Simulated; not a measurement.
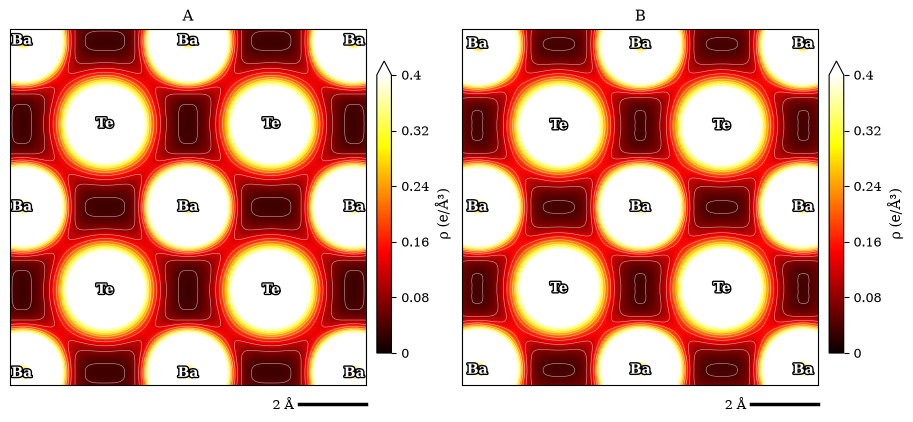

BaTe. The valence charge density (pseudo) of two cells that differ in size, on the (011) plane of each (indices in the axes of the calculation cell), at one length scale and on one colour scale: A has 42.0 Å³ an atom and B 39.7.

Space group Fm-3m.

These are results of an electronic-structure code, Kohn-Sham DFT of a periodic cell, PBEsol, built-in PAW, not measurements.

The larger cell:

```
CELL_PARAMETERS angstrom
0.00000 3.47688 3.47688
3.47688 0.00000 3.47688
3.47688 3.47688 0.00000
ATOMIC_POSITIONS crystal
Ba 0.00000 0.00000 0.00000
Te 0.50000 0.50000 0.50000
```

The smaller cell: a = 4.822 Å, b = 4.822 Å, c = 4.822 Å, α = 60.00°, β = 60.00°, γ = 60.00°.

What does the compression do to the bonding and the properties?

From the larger cell to the smaller, the shortest Ba–Te contact goes from 3.48 to 3.41 Å, and the density at its midpoint from 0.14 to 0.15 e/Å³; the pressure goes from −0.2 to 1.9 GPa; the Kohn–Sham gap goes from 1.5 eV to 1.4 eV.

Time and hardware: of two timed runs behind this (PBEsol single point; inputs of 2 atoms), the shorter took 2.6 s of wall time and the longer 2.7 s, on one thread of Intel Xeon at 2.3 GHz. The hosts were shared with other jobs. The program was a development build.
